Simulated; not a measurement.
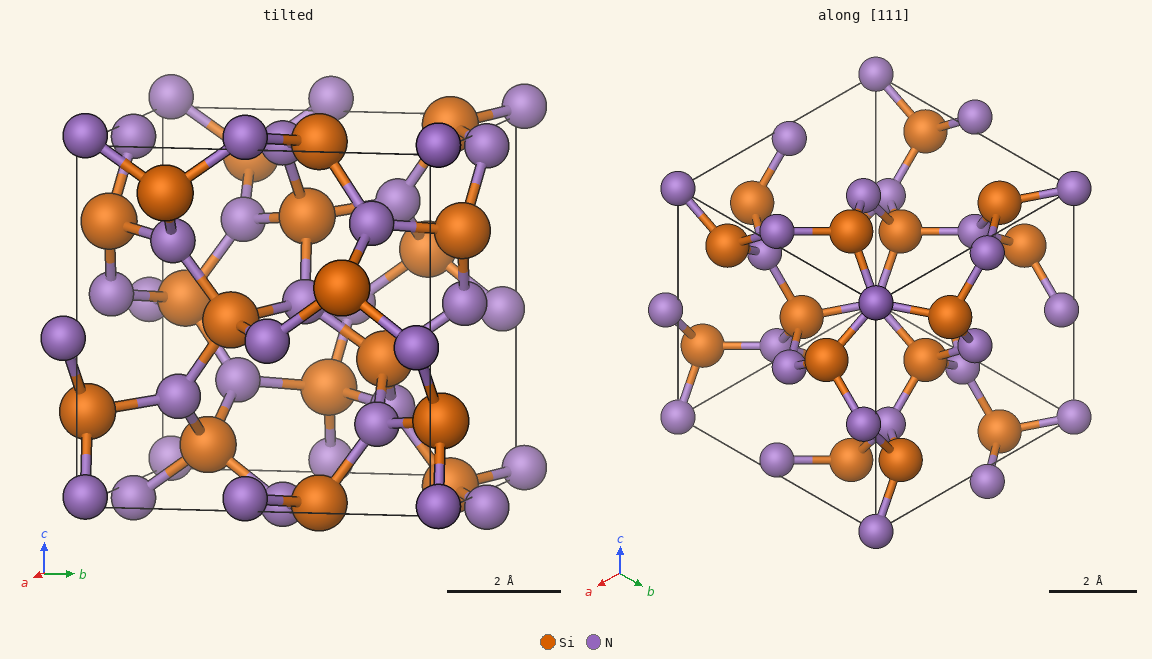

Shown here is a ball-and-stick view of the crystal, taken slightly off an axis and along [111]. The lines enclose the conventional unit cell; boundary atoms appear with their images.

Explain the picture.

- The material is Si3N4.
- It is body-centred cubic, space group I-43d (No. 220).
- Counting shared atoms by their share gives 12 Si, 16 N, or 28 atoms.
- Around each Si lie four N in a tetrahedral arrangement at about 1.7 Å. Each N has three Si in a trigonal planar arrangement at about 1.7 Å.
- The bonds build a three-dimensional framework.

Its origin is a structure as deposited in the Crystallography Open Database. Earlier steps of the study may have refined or changed the cell and positions. A calculation with the program used it as input.

Timing: the run behind this (14 atoms in its input) needed 3.3 min of wall time on 4 threads of Intel Xeon at 2.5 GHz (Skylake/Cascade Lake), with a peak memory of 2.3 GiB. The host was shared, so the time is rough. The program was a development build.
